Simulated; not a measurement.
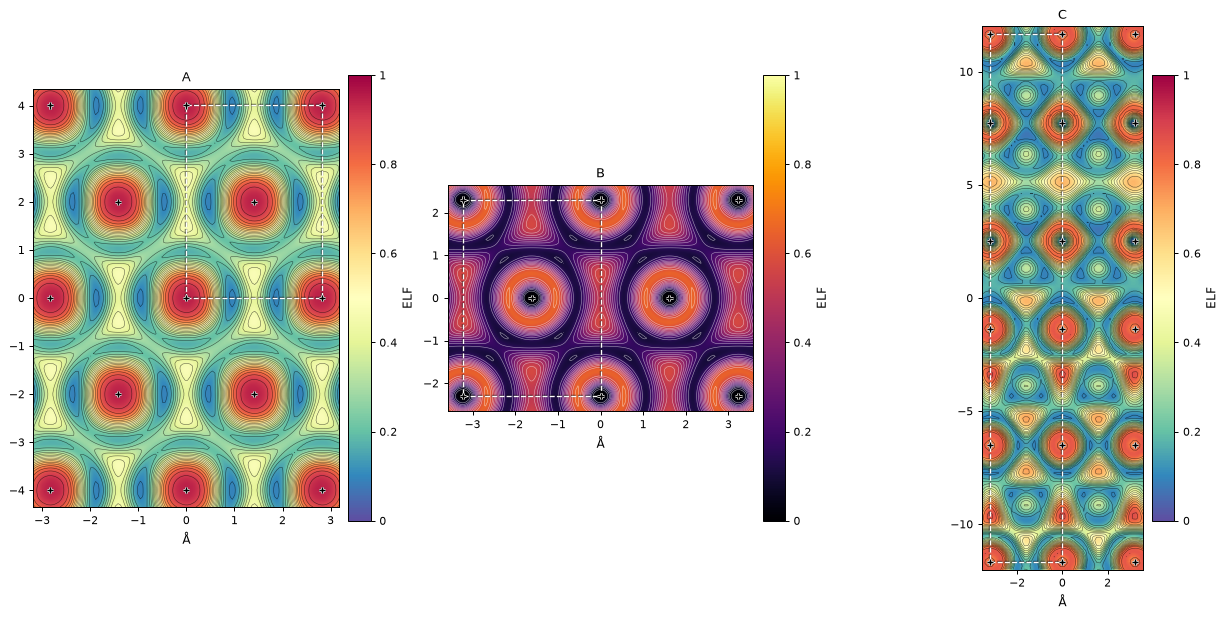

The ELF of 3 systems, each on a plane through atoms (crosses mark nuclei in the plane).

Theory: DFT r2SCAN, scalar-relativistic, plane waves, PAW.

System 1: Cr, the (101̄) plane of the conventional cell. Space group Im-3m; computed without spin polarisation.

```
Cr
1.0
     2.82921    0.00000    0.00000
     0.00000    2.82921    0.00000
     0.00000    0.00000    2.82921
Cr
2
Direct
  0.00000 0.00000 0.00000
  0.50000 0.50000 0.50000
```

System 2: Ti, the (011) plane of the conventional cell. Space group I4/mmm; changed on purpose from its base cell (uniaxial strain along c, a, b and atoms relaxed: +1.0 %); computed without spin polarisation.

System 3: Hf$_{3}$N$_{2}$, the (100) plane of the conventional cell. Space group R-3m; a cell that goes back to a database of computed crystals (as listed there, or changed since), not necessarily the ambient phase.

```
Hf N
1.0
     3.20880    0.00000    0.00000
    -1.60440    2.77890    0.00000
     0.00000    0.00000   23.31457
Hf N
9 6
Cartesian
  1.6044 0.9263 2.6338
  0.0000 1.8526 10.4055
  0.0000 0.0000 18.1770
  0.0000 0.0000 5.1376
  1.6044 0.9263 12.9090
  0.0000 1.8526 20.6807
  0.0000 0.0000 0.0000
  1.6044 0.9263 7.7714
  0.0000 1.8526 15.5431
  0.0000 1.8526 6.4992
  0.0000 0.0000 14.2706
  1.6044 0.9263 22.0421
  0.0000 1.8526 1.2725
  0.0000 0.0000 9.0440
  1.6044 0.9263 16.8154
```

**Match each panel to its system.**

Panel A is system 1, Cr: the plane holds Cr. Cr–Cr (2.45 Å): the ELF is about 0.30 at the midpoint (no localised pair shows between them). Panel B is system 2, Ti: the plane holds Ti. Ti–Ti (2.82 Å): the ELF is about 0.15 at the midpoint: no shared electron pair shows on this line. Panel C is system 3, Hf$_{3}$N$_{2}$: the plane holds Hf and N.

Cost: of two of the runs behind this (r2SCAN cell relaxation), the shorter took 35 s of wall time and the longer 3.4 min, on one thread of AMD EPYC (Zen 3). Launch command: `dft run input.yaml --threads 1 --pin off --max-ram 2560MiB --backend cpu --events-out ev --progress --plain --runs-dir out`. The hosts were shared with other jobs. The program was a development build.
